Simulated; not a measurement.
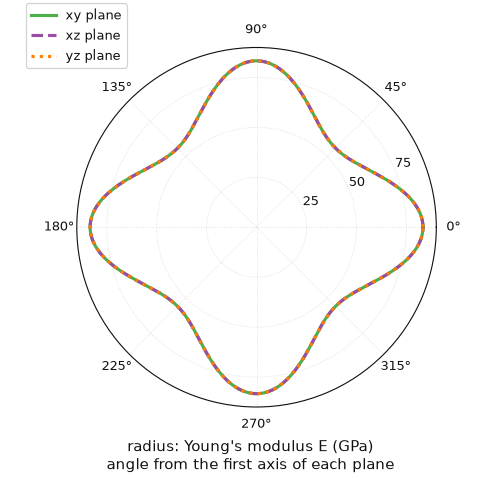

Plotted: Young's modulus as a function of direction in the xy, xz and yz planes.

Method: all-electron LAPW DFT, no spin polarisation; elastic constants in Voigt order on the axes of the given cell. Level: LDA.

Q: For which of these solids was it computed?
A. LiCl, Fm-3m (No. 225), 16.9 Å³/atom
B. BaS, Fm-3m (No. 225), 32.6 Å³/atom
C. BAs, F-43m (No. 216), 13.6 Å³/atom

A: B, BaS: E along x, y, z: 83.3, 83.3, 83.3 GPa. The others give: LiCl, E along x, y, z: 35.4, 35.4, 35.4 GPa; BAs, E along x, y, z: 247, 247, 247 GPa.

For BAs, limits of the calculation: cell stressed by over 3 GPa.

For LiCl, limits of the calculation: cell stressed by over 3 GPa.

Cost: 3 timed runs behind this (LDA elastic-constant) needed 19 to 99 s of wall time each, on one thread of Arm Neoverse V1 or Intel Xeon Platinum 8259CL (Skylake/Cascade Lake). Shared hosts; development build.
